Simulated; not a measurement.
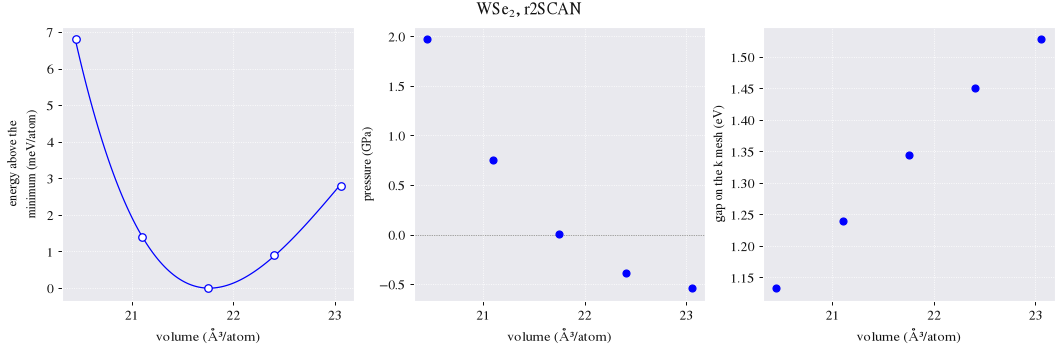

Calculation: third-order Birch-Murnaghan fit to density functional energies at scaled volumes of the given relaxed cell, shape and atoms relaxed at each volume (as far as symmetry leaves them free); energies count from the fitted minimum; plane waves with PAW datasets, Γ-centred k mesh. Level: r2SCAN, no spin polarisation.

wave cutoff 500 eV; k mesh 12×12×2; occupations Gaussian; smearing width 0.02 eV.

The given structure:
```cif
data_structure
_symmetry_space_group_name_H-M 'P 1'
_symmetry_Int_Tables_number 1
_cell_length_a 3.3152
_cell_length_b 3.3152
_cell_length_c 13.7125
_cell_angle_alpha 90.000
_cell_angle_beta 90.000
_cell_angle_gamma 120.000
_cell_volume 130.52
loop_
_atom_site_label
_atom_site_type_symbol
_atom_site_fract_x
_atom_site_fract_y
_atom_site_fract_z
_atom_site_occupancy
W1 W 0.33333 0.66667 0.25000 1
W2 W 0.66667 0.33333 0.75000 1
Se1 Se 0.33333 0.66667 0.62883 1
Se2 Se 0.66667 0.33333 0.12883 1
Se3 Se 0.33333 0.66667 0.87117 1
Se4 Se 0.66667 0.33333 0.37117 1
```

**Figure.** Energy above the minimum, pressure and gap on the k mesh against volume for WSe₂, space group P6_3/mmc (No. 194).

A third-order Birch–Murnaghan fit gives V0 = 21.76 Å³/atom, B0 = 18.5 GPa. The energy above the minimum is 6.8 meV/atom at volume 20.448 Å³/atom and 2.8 meV/atom at 23.058 Å³/atom; the lowest computed point is at volume 21.753 Å³/atom (0.0 meV/atom), and no other minimum shows. The pressure falls from 1.97 GPa at volume 20.448 Å³/atom to −0.54 GPa at 23.058 Å³/atom, and changes sign near 21.77 Å³/atom. The gap on the k mesh stays open and runs from 1.133 eV at volume 20.448 Å³/atom to 1.528 eV at 23.058 Å³/atom.

Note: pressure derivative unusual.

One of the inputs:
```
crystal:
  lattice:
    - [3.29, 0.0, 0.0]
    - [-1.645, 2.8492235785, 0.0]
    - [0.0, 0.0, 12.97]
  atoms:
    - { symbol: W, position: [0.3333333333, 0.6666666667, 0.25] }
    - { symbol: W, position: [0.6666666667, 0.3333333333, 0.75] }
    - { symbol: Se, position: [0.3333333333, 0.6666666667, 0.621] }
    - { symbol: Se, position: [0.6666666667, 0.3333333333, 0.121] }
    - { symbol: Se, position: [0.3333333333, 0.6666666667, 0.879] }
    - { symbol: Se, position: [0.6666666667, 0.3333333333, 0.379] }
basis:
  ecutwfc: 500
kpoints:
  mp_grid: { grid: [12, 12, 2] }
hamiltonian:
  xc: r2scan
scf:
  occupations: { method: gaussian, width: 0.02 }
output:
  forces: true
  stress: true
  eigenvalues: true
relax:
  adjacent_minimum: "off"
  f_tol: 0.005
  max_steps: 80
  cell: { stress_tol: 0.05 }
```

Command:
```bash
dft run input.yaml --threads 2 --pin off --max-ram 5120MiB --backend cpu --events-out ev --progress --plain --runs-dir out
```

Wall-clock times with 6 atoms in the input, where recorded: r2SCAN fixed-volume relaxation (4 runs), 85 s to 2 min each; r2SCAN cell relaxation, 2.2 min. They ran on 2 threads of Intel Xeon Platinum 8375C (Ice Lake). This isn't a like-for-like benchmark. The hosts were shared, so the times are rough. The program was a development build.
